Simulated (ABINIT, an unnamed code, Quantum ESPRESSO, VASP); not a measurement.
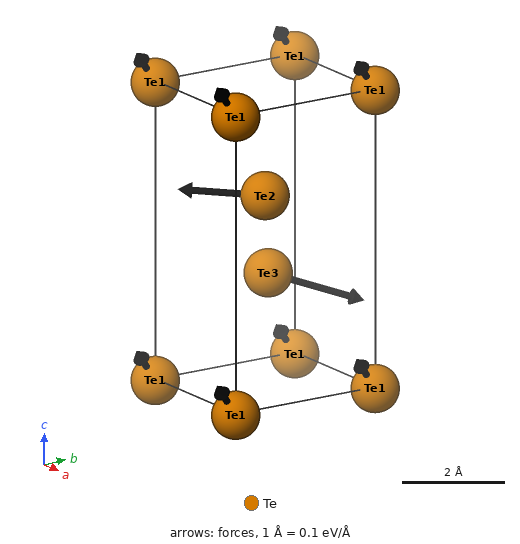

Te (3 atoms) with its atoms moved off their places at random, by some hundredths of an ångström. The arrows are the forces from Quantum ESPRESSO (SSSP 1.3 efficiency). The parent cell is a structure listed in the Materials Project. This isn't the form of Te at room conditions, which is trigonal, of chains.

```
Te
1.0
     3.82029   -2.14820    0.00000
     3.82029    2.14820    0.00000
    -0.09429    0.00000    5.97609
Te
3
Direct
  0.99910 0.00192 0.00523
  0.31109 0.30452 0.33835
  0.69631 0.68038 0.66251
```

The same cell was run in four programs or potential sets. Alike in all runs: functional PBE; k mesh 7 × 7 × 5 on the run's cell of 3 atoms; occupations fermi-dirac, width 0.05 eV; no spin polarisation; no spin-orbit coupling. The table gives the size of the force on each atom, with the net force on the cell removed.

| program | force on Te1 (eV/Å) | force on Te2 (eV/Å) | force on Te3 (eV/Å) |
| --- | --- | --- | --- |
| Quantum ESPRESSO (SSSP 1.3 efficiency) | 0.061 | 0.128 | 0.164 |
| VASP (PBE potentials, release 64 Te) | ? | ? | ? |
| ABINIT (JTH PAW PBE v2.0) | 0.062 | 0.119 | 0.155 |
| unnamed code (unnamed-code PAW soft_1) | 0.060 | 0.088 | 0.123 |

### What does VASP (PBE potentials, release 64 Te) give?

0.061 eV/Å on Te1, 0.090 eV/Å on Te2 and 0.125 eV/Å on Te3. The medians of the other rows are 0.061, 0.119, 0.155 eV/Å.

### How well do the programs agree?

The force on Te3, the largest, spans 0.123 to 0.164 eV/Å. Against the median force vectors, the rows deviate by 0.015 eV/Å rms as a rule and by 0.021 eV/Å at most. With one functional throughout, the spread comes from potentials, basis sets and numerical settings. Deviations count direction as well as size.

Run times:

|  | Quantum ESPRESSO | VASP | ABINIT | unnamed code |
| --- | --- | --- | --- | --- |
| wall time | – | – | – | 17 s |
| run on | 1 thread | 1 core | 1 thread | 1 thread |
| processor | Arm Neoverse V2 | Intel Xeon Platinum 8488C (Sapphire Rapids) | Arm Neoverse V1 | Intel Xeon at 2.3 GHz |
| launch command | `OMP_NUM_THREADS=1 pw.x -in pw.in > pw.out` | `mpirun -np 1 vasp_std > vasp.out` | `abinit run.abi > log 2>&1` | `dft run input.yaml --threads 1 --pin off --max-ram 3584MiB --backend cpu --events-out ev --progress --plain --runs-dir out` |

Time is that of a single run on a host shared with other jobs, which can slow it. A run may also have computed things that aren't shown. The unnamed code was a development build. Quantum ESPRESSO was version 7.5.
